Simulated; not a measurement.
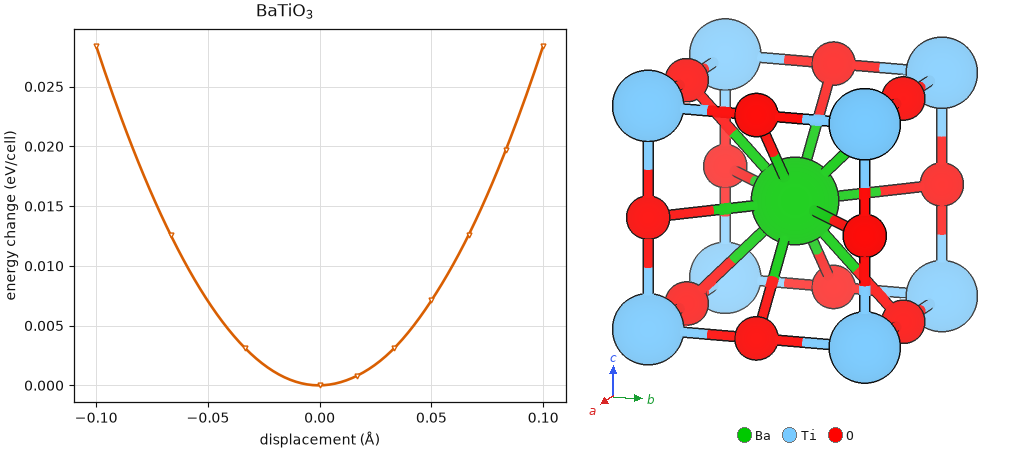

The plot gives the computed energy change against displacement for BaTiO₃, space group Pm-3m (No. 221). The cell is drawn beside the plot.

Starting cell:
```
CELL_PARAMETERS angstrom
4.01925 0.00000 0.00000
0.00000 4.01925 0.00000
0.00000 0.00000 4.01925
ATOMIC_POSITIONS crystal
Ba 0.50000 0.50000 0.50000
Ti 0.00000 0.00000 0.00000
O 0.50000 0.00000 0.00000
O 0.00000 0.50000 0.00000
O 0.00000 0.00000 0.50000
```

Calculation: one atom of a crystal moved along a line, all else fixed, by plane-wave density functional theory with PAW datasets, free energies less that of the undisturbed cell; scalar-relativistic. Level: PBE, no spin polarisation.

- wave cutoff: 420 eV
- k mesh: 8×8×8
- occupations: Gaussian
- smearing width: 0.05 eV
- k shift: (0, 0, 0) (mesh steps)
- start: relaxed
- moved atom: 1
- direction: (0, −0.7071, −0.7071) (Cartesian unit vector)

The points at displacement −0.0667, 0.0333 and 0.1 follow from computed ones by symmetry.

Q: Is the given structure stable along this path?

A: Yes: the energy rises on both sides of the starting structure, which is therefore a minimum along this path.

Q: What does the calculation give for the harmonic force constant k (E = k x²/2 near the start)?

A: 5.63 eV/Å².

The computed values:

| displacement (Å) | energy change (eV/cell) |
| --- | --- |
| −0.1000 | 0.0284 |
| −0.0667 | 0.0126 |
| −0.0333 | 0.0031 |
| 0.0000 | 0.0000 |
| 0.0167 | 0.0008 |
| 0.0333 | 0.0031 |
| 0.0500 | 0.0071 |
| 0.0667 | 0.0126 |
| 0.0833 | 0.0197 |
| 0.1000 | 0.0284 |

Timing: 7 of the runs behind this (PBE single point; inputs of 5 atoms) took 4.6 to 19 s of wall time each (median 19 s), on one thread of Arm Neoverse V2. Launch command: `dft run input.yaml --threads 1 --pin off --max-ram 2560MiB --backend cpu --events-out ev --progress --plain --runs-dir out`. The hosts were shared, and the program was a development build.
